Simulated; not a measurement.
System: ZnS, space group P6_3mc (No. 186).

Structure:
```
CELL_PARAMETERS angstrom
3.81100 0.00000 0.00000
-1.90550 3.30042 0.00000
0.00000 0.00000 6.23400
ATOMIC_POSITIONS crystal
Zn 0.33333 0.66667 0.00000
Zn 0.66667 0.33333 0.50000
S 0.33333 0.66667 0.38500
S 0.66667 0.33333 0.88500
```

Displacement pattern for amplitude 1 (x, y, z for each atom, in the order of the cell):
```tsv
atom	x	y	z
Zn1	-0.41	0.00	0.00
Zn2	0.41	0.00	0.00
S3	-1.00	0.00	0.00
S4	1.00	0.00	0.00
```

How it was computed, with an electronic-structure code: a normal mode of the cell frozen into a crystal at growing amplitude, by plane-wave density functional theory with PAW datasets, free energies less that of the undisturbed cell; scalar-relativistic. Level: r2SCAN, no spin polarisation.

```json
{"setting": "wave cutoff", "value": "500 eV"}
{"setting": "k mesh", "value": "6×6×4"}
{"setting": "occupations", "value": "Gaussian"}
{"setting": "smearing width", "value": "0.05 eV"}
{"setting": "k shift", "value": "(0, 0, 0) (mesh steps)"}
{"setting": "start", "value": "as given"}
```

The points at mode amplitude −0.15, −0.05, 0.1 and 0.2 follow from computed ones by symmetry.

Predict the energy change and force along the mode against mode amplitude. The mode amplitude takes the values −0.200, −0.150, −0.100, −0.050, 0.000, 0.025, 0.050, 0.075, 0.100, 0.125, 0.150, 0.175, 0.200 Å.

The energy rises on both sides of the starting structure, which is therefore the lowest of these points. The energy change is 600.6 meV/cell at mode amplitude −0.200 Å and 600.6 meV/cell at 0.200 Å; the lowest computed point is at mode amplitude 0.000 Å (0.0 meV/cell), in a single well. The force along the mode falls from 6.4 eV/Å at mode amplitude −0.200 Å to −6.4 eV/Å at 0.200 Å, and changes sign near 0.000 Å. The harmonic force constant k (E = k x²/2 near the start) is 28.3 eV/Å².

```csv
"mode amplitude, largest move (Å)",energy change (meV/cell),force along the mode (eV/Å)
-0.200,600.6,6.4
-0.150,329.3,4.5
-0.100,143.6,2.9
-0.050,35.5,1.4
0.000,0.0,0.0
0.025,8.8,-0.7
0.050,35.5,-1.4
0.075,80.3,-2.2
0.100,143.6,-2.9
0.125,226.4,-3.7
0.150,329.3,-4.5
0.175,453.7,-5.4
0.200,600.6,-6.4
```

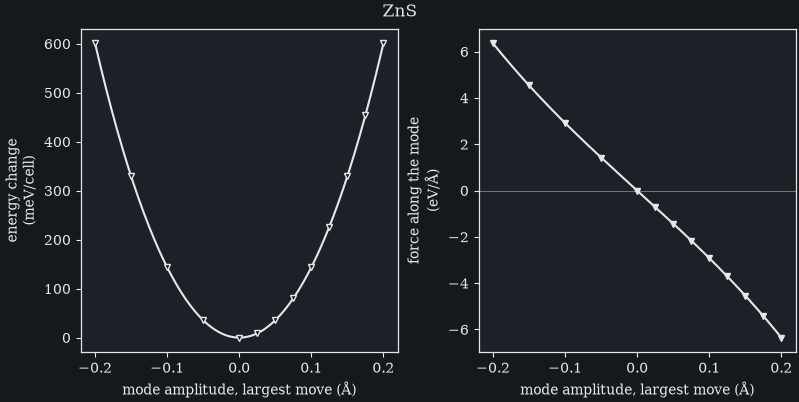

Note: reference crystal is not relaxed.

Cost: 9 of the runs behind this (r2SCAN single point; inputs of 4 atoms) took 4.8 to 9.6 s of wall time each (median 4.9 s), on 1 to 2 threads of Arm Neoverse V2 or Intel Xeon 6975P-C (Granite Rapids). Launch command of the longest: `dft run input.yaml --threads 1 --pin off --max-ram 2560MiB --backend cpu --events-out ev --progress --plain --runs-dir out`. The hosts were shared with other jobs. The program was a development build.
